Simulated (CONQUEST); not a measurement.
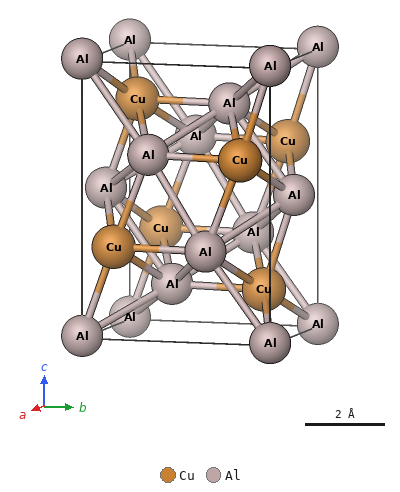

Figure 1. The input geometry (ball-and-stick view of the cell of the calculation, seen slightly off an axis). Near neighbours in the crystal (not all of them lie inside the picture): Cu has 8 Al at 2.43 to 2.57 Å; Al has 6 Al at 2.78 to 2.97 Å and 5 Cu at 2.43 to 2.56 Å; Al has 6 Al at 2.85 to 2.97 Å and 6 Cu at 2.44 to 2.57 Å.

# Single-point calculation of Al3Cu2

- system: Al3Cu2 (P1, 10 atoms in the cell)
- method: Kohn-Sham DFT of a periodic cell, PBE, PseudoDojo NC PBE, no spin polarisation (CONQUEST 1.3)

The structure derives from a Materials Project entry. It belongs to a series of runs on one base structure; here: atoms moved at random by about 0.05 A.

The program's output
```
Simulation cell dimensions:     7.7327 a0 x     9.4350 a0 x    13.3934 a0

      Atomic coordinates (a0)
         Atom         X         Y         Z  Species
            1    3.8426    1.5820   11.1820        1
            2    7.7089    1.5820    4.4853        1
            3    3.8604    7.9353    2.2006        1
            4    7.7268    7.9353    8.8973        1
            5    3.8115    6.1787   11.1163        2
            6    7.6779    6.1787    4.4196        2
            7    3.8060    3.3059    2.2918        2
            8    7.6724    3.3059    8.9885        2
            9    3.8345    9.4331    6.8181        2
           10    7.7008    9.4331    0.1214        2

         Monkhorst-Pack mesh:   7 x   6 x   4 gamma-centred
        This calculation includes non-local pseudopotentials,
         with a maximum core radius of      8.23709393

    Job title: Al3Cu2
    Job to be run: static calculation

    Ground state search:
      Support functions represented with PAO basis
      1:1 PAO to SF mapping
      Non-spin-polarised electrons
      Solving for the K matrix using diagonalisation
      Using Fermi-Dirac smearing

    Integration grid size:     48 x   60 x   80

    Integration grid spacing:  0.161 a0 x 0.157 a0 x 0.167 a0

    Number of species:  2
    --------------------------------------------------------
    |   #  mass (au)  Charge (e)  SF Rad (a0)  NSF  Label  |
    --------------------------------------------------------
    |   1     63.550      19.000        7.366   19  Cu     |
    |   2     26.980       3.000        8.538   13  Al     |
    --------------------------------------------------------
          SCF tolerance:                 0.00000100
          SCF iterations:               100

    The functional used will be GGA PBE96

           radial cut-off to be used is taken to be max PAO cut-off radius for this species:    7.116190

           greatest ang. mom. for making density from PAOs:  2

           radial cut-off to be used is taken to be max PAO cut-off radius for this species:    8.237094

           greatest ang. mom. for making density from PAOs:  2
    Minimum blocs/proc is     3600. Maximum blocs/proc is     3600
    set_atom_dens: In set_atomic_density, electrons :      94.000000000000
 matrix_size & matrix_size_padH =          154         154

    Screened ion int: energy:    -659.874246326606 Ha

    new_SC_potl: Starting.  Tolerance:  0.10000E-05

    PulayMixSC: Starting Pulay mixing, A_up =  0.500 A_dn =  0.500
    PulayMixSC: Spin non-polarised calculation.
          Harris-Foulkes Energy            :      -772.692737768934194 Ha
          GroundState Energy (E-(1/2)TS)   :      -772.693136278450197 Ha
          Free Energy (E-TS)               :      -772.693534787966087 Ha
          DFT Total Energy                 :      -770.500595610119490 Ha
          Total number of electrons        :        93.999999999999403
    PulayMixSC: Pulay iteration     1 residual:              0.79224E-02
          Harris-Foulkes Energy            :      -773.021654831129013 Ha
          GroundState Energy (E-(1/2)TS)   :      -773.022275696598058 Ha
          Free Energy (E-TS)               :      -773.022896562067103 Ha
          DFT Total Energy                 :      -771.132382531464600 Ha
          Total number of electrons        :        94.000096335453023
    PulayMixSC: Pulay iteration     2 residual:              0.64144E-02
          Harris-Foulkes Energy            :      -772.350929783164702 Ha
          GroundState Energy (E-(1/2)TS)   :      -772.351273501727405 Ha
          Free Energy (E-TS)               :      -772.351617220290109 Ha
          DFT Total Energy                 :      -772.235195164912625 Ha
          Total number of electrons        :        94.000130856739204
    PulayMixSC: Pulay iteration     3 residual:              0.16856E-02
          Harris-Foulkes Energy            :      -772.318144330265682 Ha
          GroundState Energy (E-(1/2)TS)   :      -772.318437509032037 Ha
          Free Energy (E-TS)               :      -772.318730687798393 Ha
          DFT Total Energy                 :      -772.314323597709176 Ha
          Total number of electrons        :        94.000170341746212
    PulayMixSC: Pulay iteration     4 residual:              0.33756E-03
          Harris-Foulkes Energy            :      -772.318552377195260 Ha
          GroundState Energy (E-(1/2)TS)   :      -772.318848548702590 Ha
          Free Energy (E-TS)               :      -772.319144720209920 Ha
          DFT Total Energy                 :      -772.310773562657232 Ha
          Total number of electrons        :        94.000197576933815
    PulayMixSC: Pulay iteration     5 residual:              0.44424E-03
          Harris-Foulkes Energy            :      -772.316899209529197 Ha
          GroundState Energy (E-(1/2)TS)   :      -772.317209158259629 Ha
          Free Energy (E-TS)               :      -772.317519106990062 Ha
          DFT Total Energy                 :      -772.315988322478233 Ha
          Total number of electrons        :        94.000210806326123
    PulayMixSC: Pulay iteration     6 residual:              0.16238E-03
          Harris-Foulkes Energy            :      -772.316712317420865 Ha
          GroundState Energy (E-(1/2)TS)   :      -772.317019716880168 Ha
          Free Energy (E-TS)               :      -772.317327116339470 Ha
          DFT Total Energy                 :      -772.316552375163837 Ha
          Total number of electrons        :        94.000209765283159
    PulayMixSC: Pulay iteration     7 residual:              0.67758E-04
          Harris-Foulkes Energy            :      -772.316675776582088 Ha
          GroundState Energy (E-(1/2)TS)   :      -772.316981732576892 Ha
          Free Energy (E-TS)               :      -772.317287688571810 Ha
          DFT Total Energy                 :      -772.316672596548756 Ha
          Total number of electrons        :        94.000209944500824
    PulayMixSC: Pulay iteration     8 residual:              0.10191E-04
          Harris-Foulkes Energy            :      -772.316675684276333 Ha
          GroundState Energy (E-(1/2)TS)   :      -772.316981389277657 Ha
          Free Energy (E-TS)               :      -772.317287094279095 Ha
          DFT Total Energy                 :      -772.316675595376410 Ha
          Total number of electrons        :        94.000210561691247
    PulayMixSC: Pulay iteration     9 residual:              0.10636E-05
          Harris-Foulkes Energy            :      -772.316675580214905 Ha
          GroundState Energy (E-(1/2)TS)   :      -772.316981280624191 Ha
          Free Energy (E-TS)               :      -772.317286981033476 Ha
          DFT Total Energy                 :      -772.316675572977829 Ha
          Total number of electrons        :        94.000210902147515
    PulayMixSC: Pulay iteration    10 residual:              0.49716E-06
    PulayMixSC: Reached SCF tolerance of  0.49716E-06 after     10 iterations
      | Number of electrons      =        94.000211
      |* band energy as 2Tr[K.H] =      -125.910808324875262 Ha
      |  screened ion-ion energy =      -659.874246326606112 Ha
      |  Ha correction           =        10.320004211934270 Ha
      |  XC correction           =         3.148424424853153 Ha
      | GS Energy as E-(1/2)TS   =      -772.316981280624191 Ha
      | Free Energy as E-TS      =      -772.317286981033476 Ha
      |* Harris-Foulkes energy   =      -772.316675580214905 Ha
      |* DFT total energy        =      -772.316675572977829 Ha
      |  estimated accuracy      =        -0.000000007237077 Ha

    force: Forces on atoms (Ha/a0)
    force:  Atom   X              Y              Z
    force:     1  -0.0011155976   0.0000229779   0.0051822971
    force:     2  -0.0011155976   0.0000229779   0.0051822971
    force:     3  -0.0024441040  -0.0026986960   0.0046488162
    force:     4  -0.0024441040  -0.0026986960   0.0046488162
    force:     5   0.0014457942  -0.0043511360   0.0030704176
    force:     6   0.0014457942  -0.0043511360   0.0030704176
    force:     7   0.0012284473   0.0057343901  -0.0015233531
    force:     8   0.0012284473   0.0057343901  -0.0015233531
    force:     9   0.0010250714   0.0012657751  -0.0114150705
    force:    10   0.0010250714   0.0012657751  -0.0114150705

    force: Maximum force :        0.01141507(Ha/a0) on atom        10 in z direction
    force: Force Residual:        0.00725382 Ha/a0
    force: Total stress:         -6.66435774     0.00316810     0.07173686 GPa
                             0.00316810    -6.11682763    -0.42954357
                             0.07173686    -0.42954357    -5.32426430
    force: Average pressure:      6.03514989 GPa

    force: Finished force
    get_E_and_F: Change in energy during last step of electronic optimisation:  0.10406E-06

    BIBLIOGRAPHY: Please consider citing the following references in the conquest.bib file

    CONQUEST:         Bowler2002pt, Miyazaki2004, Nakata2020
    Basis:            Bowler2019
    DM:               Bowler:2006xr
    Pseudopotentials: Hamann2013, Bowler2019
    XC functional:    Perdew1996
```

File coords.dat
```
    7.7326679091     0.0000000000     0.0000000000
    0.0000000000     9.4349843439     0.0000000000
    0.0000000000     0.0000000000    13.3933736959
10
  0.4969270000   0.1676770000   0.8348930000 1 T T T
  0.9969270000   0.1676770000   0.3348930000 1 T T T
  0.4992370000   0.8410520000   0.1643060000 1 T T T
  0.9992370000   0.8410520000   0.6643060000 1 T T T
  0.4929125000   0.6548700000   0.8299865000 2 T T T
  0.9929125000   0.6548700000   0.3299865000 2 T T T
  0.4922030000   0.3503880000   0.1711140000 2 T T T
  0.9922030000   0.3503880000   0.6711140000 2 T T T
  0.4958830000   0.9997990000   0.5090630000 2 T T T
  0.9958830000   0.9997990000   0.0090630000 2 T T T
```

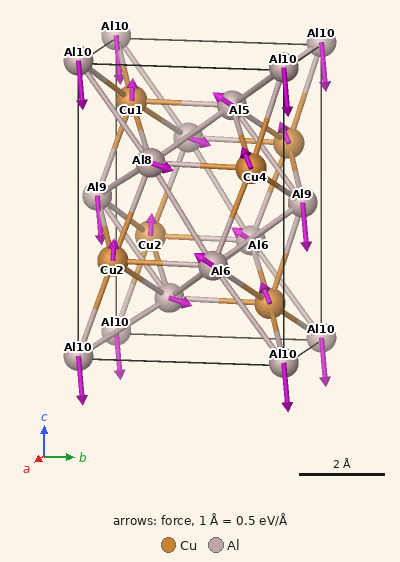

Figure 2. Forces on the atoms as pink arrows (ball-and-stick view of the cell of the calculation, seen slightly off an axis; atoms are numbered from 1 in the order of the input). The largest act on Al9, Al10 (0.59 eV/Å); Al7, Al8 (0.31 eV/Å); Cu3, Cu4 (0.30 eV/Å); Al5, Al6 (0.28 eV/Å), among others. The geometry is not a stationary point of this energy.

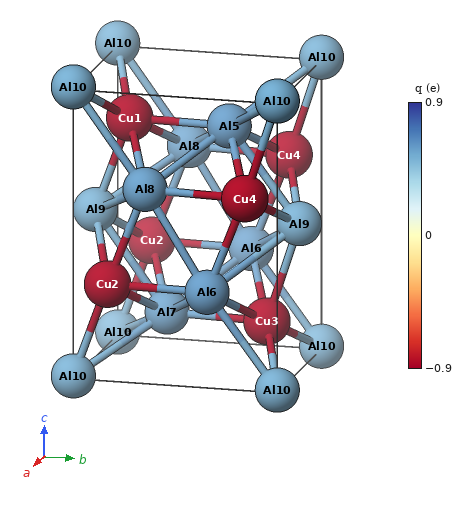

Figure 3. Mulliken charges, as the colour of each atom (ball-and-stick view of the cell of the calculation, seen slightly off an axis; atoms are numbered from 1 in the order of the input). By element: Cu −0.86 to −0.85 and Al +0.53 to +0.59 e.

The run was set up as follows.

The input
```
IO.Title Al3Cu2
IO.Coordinates coords.dat
IO.FractionalAtomicCoords T
IO.Iprint 2
IO.Iprint_init 1
General.NumberOfSpecies 2
General.PseudopotentialType hamann
AtomMove.TypeOfRun static
AtomMove.FullStress T
Grid.GridCutoff 150
DM.SolutionMethod diagon
Diag.MPMesh T
Diag.GammaCentred T
Diag.MPMeshX 7
Diag.MPMeshY 6
Diag.MPMeshZ 4
Diag.kT 0.00183747
minE.SCTolerance 1e-6
SC.MaxIters 100
IO.AtomChargeOutput T
%block ChemicalSpeciesLabel
1 63.550 Cu
2 26.980 Al
%endblock
```

Run as:
```bash
OMP_NUM_THREADS=1 Conquest
```

Summary

| quantity | value |
| --- | --- |
| outcome | converged |
| space group (tolerance 0.01 Å) | P1 (1) |
| electrons treated | 94 |
| free energy | −21015.8240 eV |
| Fermi energy | −5.067 eV |
| gap on the k-point mesh | none (metallic) |
| pressure | 6.04 GPa |
| largest force (length of the vector) | 0.593 eV/Å |
| hardware | 1 thread of AMD EPYC (Zen 4), 24 GiB of memory available, shared host |
| wall time | 4.7 min |
| peak memory | 2.9 GiB |

The cell is under a pressure of 6.0 GPa at this level, so it is not at its volume of zero pressure.
